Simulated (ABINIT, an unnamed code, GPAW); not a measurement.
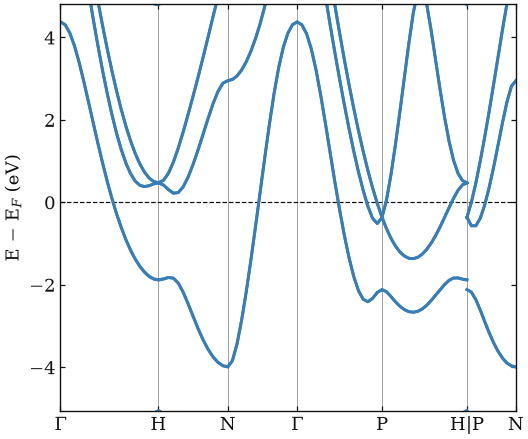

Band structure. Energies are counted from the Fermi level.

### Which of these calculations gave it?
A. bcc Pb, space group Im-3m, 1 atom in the primitive cell (cubic a = 3.959 Å); optPBE-vdW+SOC
B. rocksalt InTe, space group Fm-3m, 2 atoms in the primitive cell (cubic a = 6.160 Å); LDA+SOC
C. rocksalt ZrC, space group Fm-3m, 2 atoms in the primitive cell (cubic a = 4.730 Å); PBE+SOC

A. A metal: 6 spinor bands cross the Fermi level along this path (the two partners of a degenerate pair count as two). Bands cross the Fermi level on Γ–H, N–Γ, Γ–P, P–H and P–N, and not on H–N. A body-centred cubic lattice: the path Γ–H–N–Γ–P–H|P–N runs through the special points of its Brillouin zone.

Method: optPBE-vdW, GPAW PAW data sets (gpaw-data 1.2.1), collinear spin, ferromagnetic start that ends with little or no moment, spin-orbit coupling, 9×9×9 k mesh, 600 eV cutoff, Fermi-Dirac smearing of 0.05 eV (GPAW).

Spin-orbit coupling was added after a scalar SCF, so levels and gaps hold it while energy, forces, pressure and moments don't. This program's spin-orbit splittings come out too wide for heavy elements. The PAW data sets were made with another functional. This isn't the form of Pb at room conditions, which is fcc.

Wall times: LDA band structure with spin-orbit coupling in the unnamed code (2 atoms), 78 s, on one thread of Arm Neoverse V2. The hosts were shared with other jobs. One program was a development build of the unnamed code.
